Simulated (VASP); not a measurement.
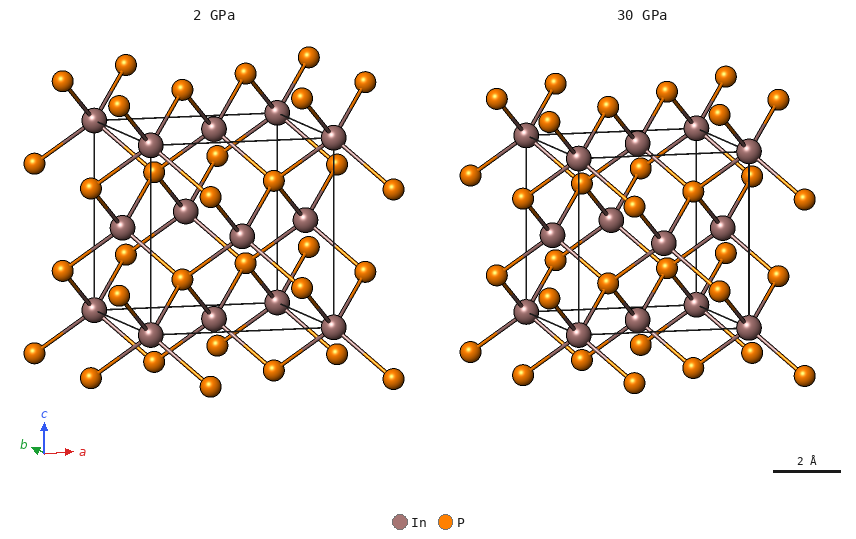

Crystalline InP (set up in F-43m), relaxed (cell and atoms) at several target pressures. The picture shows the first and the last member. Style: ball-and-stick. Shown: the conventional cell (4 times the calculation's cell), slightly off an axis. Lengths and directions refer to the drawn axes.

Computed with VASP 6.6.1: LDA, VASP PAW LDA potentials, recommended. Set-up: plane-wave cutoff 600 eV; k-point mesh 8 × 8 × 8; occupations fermi-dirac; smearing width 0.05 eV; no spin polarisation.

```
pressure (GPa)  volume (Å³/atom)  a (Å)
             2            24.082  5.776
             5            23.297  5.712
            10                 ?      ?
            20            20.589  5.482
            30            19.403  5.374
```

**One row is withheld. What does the calculation give there?**

A parabola through three neighbouring rows (2, 5, 20) gives, with Lagrange weights, (−0.9259)(24.082) + (1.7778)(23.297) + (0.1481)(20.589) = 22.169 Å³/atom. The calculation gives 22.202 Å³/atom (a = 5.621 Å). The estimate is 0.033 Å³/atom too low. From the first member to the last: In–P 2.501 → 2.327 Å.

The whole series:

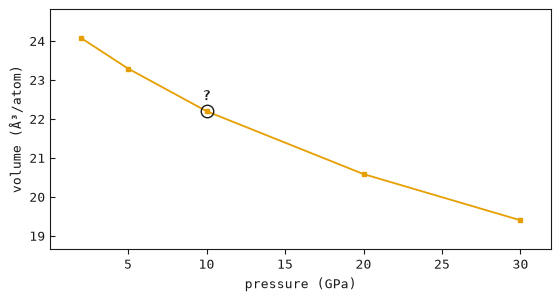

Cost: 5 timed runs behind this (LDA cell relaxation; inputs of 2 atoms) needed 43 s to 4.1 min of wall time each (median 63 s), on one MPI rank of Intel Xeon 6975P-C (Granite Rapids). Launch command: `mpirun -np 1 vasp_std > vasp.out`. The hosts were shared with other jobs.
